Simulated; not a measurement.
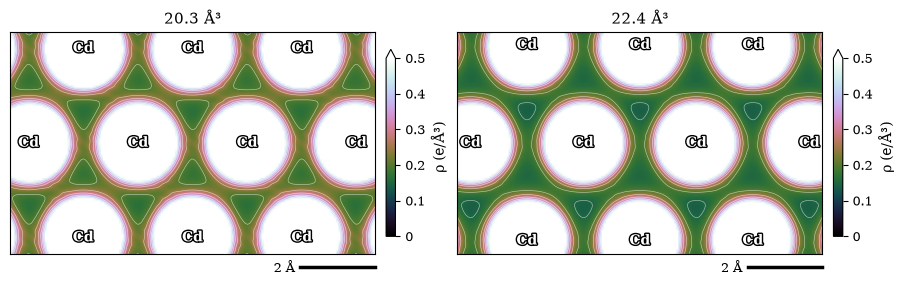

Cd. The valence pseudo-density of cells scaled evenly to different volumes (given per atom above each panel), on the (001) plane of each (indices in the axes of the cell below), at one length scale and on one colour scale.

All numbers below come from an electronic-structure code, Kohn-Sham DFT of a periodic cell, PBE, SPMS NC.

Core electrons are replaced by pseudopotentials, and the valence fields are smoothed inside the atomic spheres.

The largest cell:

```
Cd
1.0
     3.01807    0.00000    0.00000
    -1.50904    2.61373    0.00000
     0.00000    0.00000    5.69157
Cd
2
Cartesian
  1.5091 0.8712 4.2687
  0.0000 1.7425 1.4229
```

| volume (Å³/atom) | Cd–Cd contact in the plane (Å) | ρ at its midpoint (e/Å³) | pressure (GPa) | 
| --- | --- | --- | --- |
| 20.29 | 2.918 | 0.222 | 7.5 | 
| 21.15 | 2.959 | ? | ? | 
| 22.45 | 3.018 | 0.184 | 0.6 | 

### What values belong in the row with question marks?

Over the known rows ln ρ falls by 1.88 per Å of Cd–Cd distance (the line through the two), which gives 0.206 e/Å³ at 2.959 Å; the calculation gives 0.208 e/Å³. For the pressure, a straight line in volume between the neighbouring rows gives 4.8 GPa; the calculation gives 4.2, lower because pressure rises ever faster on compression.

Time and hardware: 3 timed runs behind this (PBE single point; inputs of 2 atoms) took 2.3 to 2.7 s of wall time each, on 2 threads of Arm Neoverse V1. Launch command: `dft run input.yaml --threads 2 --pin off --max-ram 5632MiB --backend cpu --events-out ev --progress --plain --runs-dir out`. The hosts were shared, so the times are rough. The program was a development build.
